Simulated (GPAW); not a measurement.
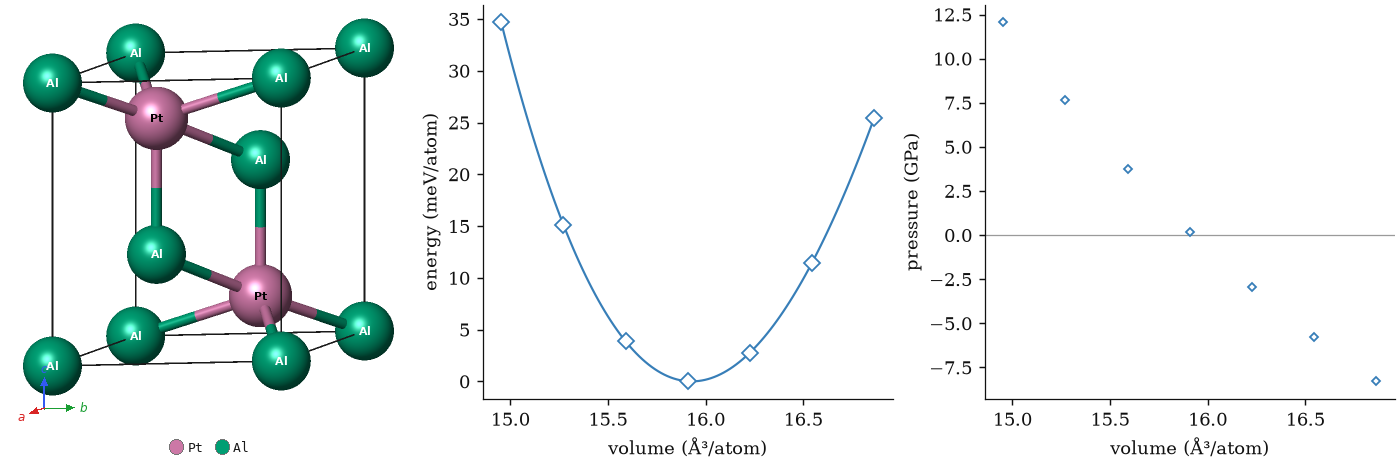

Figure. Energy and pressure against volume for Al₃Pt₂, space group P-3m1 (No. 164). The conventional cell is drawn beside the plot.

A third-order Birch–Murnaghan fit gives V0 = 15.93 Å³/atom, B0 = 165 GPa and B′ = 4.6. The energy is 34.67 meV/atom at volume 14.95 Å³/atom and 25.41 meV/atom at 16.86 Å³/atom; the lowest computed point is at volume 15.91 Å³/atom (0.01 meV/atom), and no other minimum shows. The pressure falls from 12.05 GPa at volume 14.95 Å³/atom to −8.29 GPa at 16.86 Å³/atom, and changes sign near 15.93 Å³/atom.

Method: PAW DFT in plane waves, on a grid or in atomic orbitals, no spin polarisation; energies at scaled volumes of the given cell, shape and fractions fixed, counted from the fit's minimum, third-order Birch-Murnaghan fit (GPAW 26.7.0). Level: PBEsol.

k mesh 7×7×5; occupations Fermi–Dirac; smearing width 0.05 eV; potentials PAW data sets made by gpaw setup for the functional; wave cutoff 600 eV; program settings basis pw.

Cell as given: a = 4.207 Å, b = 4.207 Å, c = 5.189 Å, α = 90.00°, β = 90.00°, γ = 120.00°; 5 atoms.

Keep in mind: spin-orbit coupling left out, heavy elements; the atomic fractions, and in a volume scan the shape, are frozen while scaling, which makes layered, chain and framework solids too stiff.

The PBEsol equation of state behind this (5 atoms in its input) took 6.3 min on one thread of Arm Neoverse V2. The host was shared with other jobs, which can slow a run.
